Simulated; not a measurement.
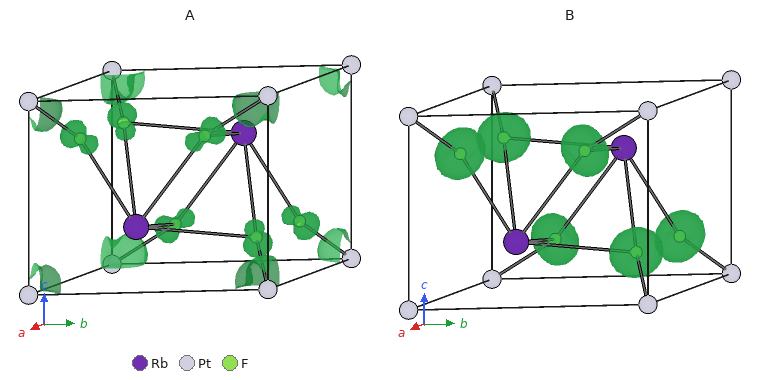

Rb$_{2}$PtF$_{6}$: densities of the states in two energy windows, as isosurfaces (each at a level of its own) in the conventional cell.

Space group P-3m1; the calculation finds a residual pressure of about 3 GPa at this fixed cell. Spin-orbit coupling, left out here, splits and shifts the levels of such heavy elements, by tenths of an eV up to several eV. The cell comes from a database of computed structures, not from a measurement.

Theory: DFT PBE, scalar-relativistic, plane waves, PAW.

Core electrons are frozen (PAW), so the fields are smoothed inside the atomic spheres.

```cif
data_structure
_symmetry_space_group_name_H-M 'P 1'
_symmetry_Int_Tables_number 1
_cell_length_a 5.9250
_cell_length_b 5.9250
_cell_length_c 4.7658
_cell_angle_alpha 90.000
_cell_angle_beta 90.000
_cell_angle_gamma 120.000
_cell_volume 144.89
loop_
_atom_site_label
_atom_site_type_symbol
_atom_site_fract_x
_atom_site_fract_y
_atom_site_fract_z
_atom_site_occupancy
Rb1 Rb 0.33333 0.66667 0.71098 1
Rb2 Rb 0.66667 0.33333 0.28902 1
Pt1 Pt 0.00000 0.00000 0.00000 1
F1 F 0.83977 0.16023 0.77722 1
F2 F 0.83977 0.67954 0.77722 1
F3 F 0.32046 0.16023 0.77722 1
F4 F 0.16023 0.83977 0.22278 1
F5 F 0.16023 0.32046 0.22278 1
F6 F 0.67954 0.83977 0.22278 1
```

**Match the panels to the energy ranges (zero at the valence-band maximum): −3.0 to −2.0 eV and +2.63 to +2.99 eV.**

Panel A: +2.63 to +2.99 eV, a separate group of bands, mainly Pt 5d (55 %) and F 2p (40 %).
Panel B: −3.0 to −2.0 eV, a separate group of bands, mainly F 2p (over 95 %).
The characters are Löwdin shares on a minimal set of atomic orbitals.

Of two timed runs behind this (inputs of 9 atoms), the shorter took 8.4 s of wall time and the longer 36 s, on 2 threads of Arm Neoverse V1. Launch command: `dft run input.yaml --threads 2 --pin off --max-ram 4096MiB --backend cpu --events-out ev --progress --plain --runs-dir out`. The hosts were shared with other jobs. The program was a development build.
